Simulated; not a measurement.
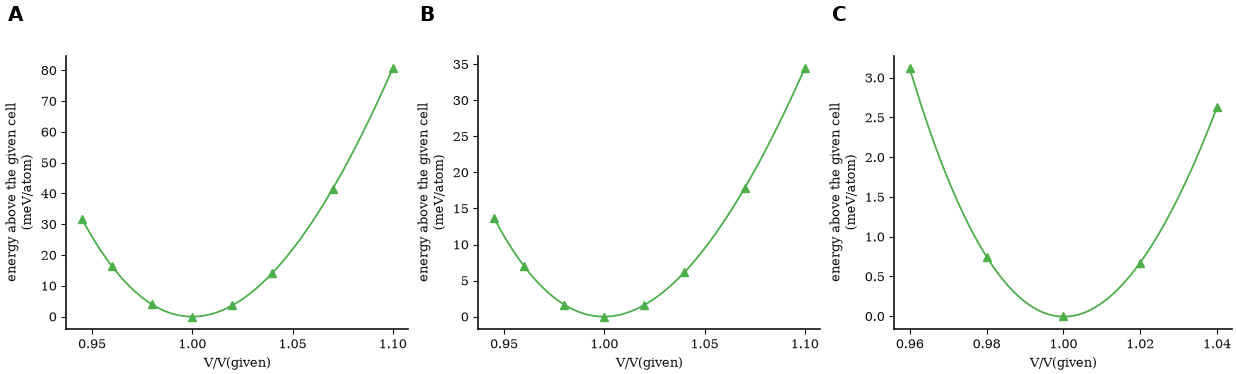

Each panel shows the energy above the given cell against V/V(given) for one of these solids: KF, Fm-3m (No. 225), 19.9 Å³/atom; LaBr₃, Fm-3m (No. 225), 27.3 Å³/atom; ReB₂, P6_3/mmc (No. 194), 9.2 Å³/atom.

Method: plane-wave density functional theory, PAW datasets, Gaussian smearing 0.05 eV: equation of state, the given cell scaled in volume with shape and atoms relaxed at each volume (as far as symmetry leaves them free); third-order Birch-Murnaghan fit. Level: PBE, no spin polarisation.

Match the panels to the solids.

A is ReB₂ (energy above the given cell from 0.00 meV/atom to 80.68 meV/atom, V0 9.162 Å³/atom, B0 333 GPa); B is LaBr₃ (energy above the given cell from 0.00 meV/atom to 34.45 meV/atom, V0 27.25 Å³/atom, B0 48.2 GPa); C is KF (energy above the given cell from 0.00 meV/atom to 3.12 meV/atom, V0 19.91 Å³/atom, B0 28.8 GPa).

For LaBr₃, limits of the calculation: a displaced or strained cell of this compound lies below its relaxed cell; the elastic constants find this structure unstable.

Wall-clock times, where recorded: PBE single point (14 runs, 2 to 6 atoms), 1.1 to 21 s each on 2 to 4 threads; PBE fixed-volume relaxation (7 runs, 6 atoms), 4.5 to 5.3 s each on 4 threads. They ran on Arm Neoverse V1 or Arm Neoverse V2. Each time covers all that its run computed. The hosts were shared, and the program was a development build.
